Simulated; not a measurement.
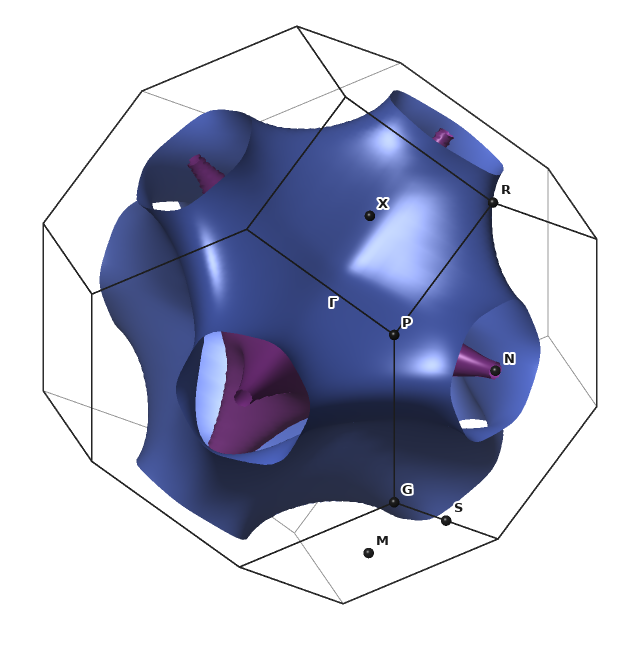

A computed Fermi surface in the first Brillouin zone. Each colour is one band. The brighter face of a sheet looks towards empty states.

### Which Bravais lattice has this zone?

Body-centred tetragonal.

### What do the sheets look like?

The red sheet: one hole pocket centred at Γ (0.19 % of the zone).
The pink sheet: an open hole network that joins neighbouring zones in all directions (9.0 % of the zone).
The blue sheet: a multiply connected open sheet, with filled and empty regions both running through the repeated zones in all directions (the band is filled at M, X and P and empty at Γ and N).
The shape of the surface of the pink sheet changes its kind within 0.04 eV of this level, so small parts may appear, vanish, join or separate.

The surface was computed for Li₃Pb in space group I4/mmm; other compounds with the same structure and electron count can look alike.

Computed with DFT PBE, spin-orbit coupling, plane waves, PAW; levels and slopes on a dense k mesh at the converged density. Non-magnetic. With an inversion centre and no moment every band is doubly degenerate; a pair is shown and named once. The levels come from a k mesh of 20×20×20 points. Cell and positions as given, without relaxation. The cell comes from a database of computed structures, not from a measurement.

Necks and pockets thinner than about two mesh steps aren't resolved, so separate pockets may in truth be joined.

The run behind this (4 atoms in its input) took 10 min (wall time) on one thread of Arm Neoverse V1, with a peak memory of 1.5 GiB. Launch command: `dft run input.yaml --threads 1 --pin off --max-ram 3072MiB --backend cpu --events-out ev --progress --plain --runs-dir out`. The host was shared, so the time is rough. The program was a development build.
